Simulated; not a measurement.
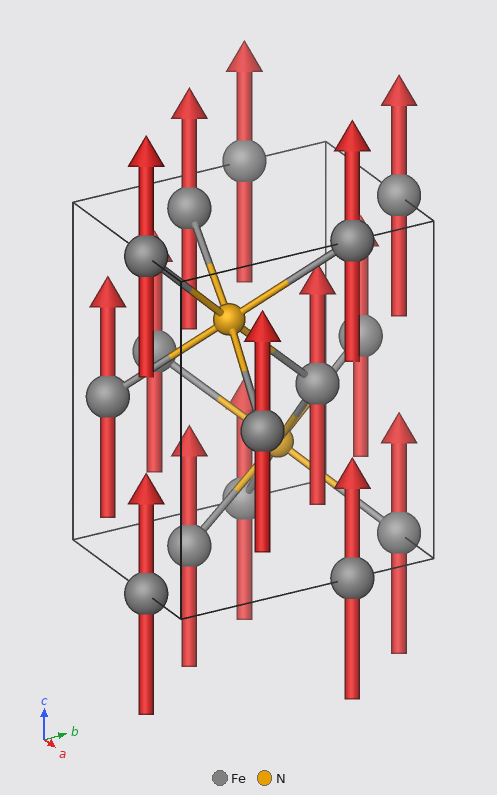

This ball-and-stick model is shown slightly off an axis. One simulation cell is framed, with atoms on its boundary repeated. Arrows are the site magnetic moments above 0.25 μB (those induced on non-metal atoms are left out); longer means larger, and red and blue are up and down (without spin-orbit coupling the axis itself is arbitrary).

This is the state reached for Fe$_{3}$N. Level of theory and settings: DFT PBEsol, scalar-relativistic, plane waves, PAW, a cutoff energy of 420 eV, 12×12×8 k-mesh, Gaussian smearing of 0.1 eV, collinear spins.

Q: Read the magnetic state from the picture.

A: Ferromagnetic (within this cell). Site moments: 6 Fe +1.6 μB. The net spin moment of the whole cell is 10.3 μB, including what lies between the atoms and on sites without an arrow.

The cell started as a structure based on an entry of the Crystallography Open Database. It was relaxed at fixed volume with DFT PBEsol, scalar-relativistic, plane waves, PAW.

At this level of theory the run's own cell isn't at rest (compressed, at 15 GPa), so its distances can differ from those at equilibrium, the more so the softer the solid, and its magnetic state may change on relaxation.

The PBEsol fixed-volume relaxation behind this (8 atoms in its input) needed 3.9 min of wall time on 2 threads of Intel Xeon Platinum 8259CL (Skylake/Cascade Lake), with a peak memory of 0.99 GiB. Launch command: `dft run input.yaml --threads 2 --pin off --max-ram 5120MiB --backend cpu --events-out ev --progress --plain --runs-dir out`. The host was shared with other jobs. The program was a development build.
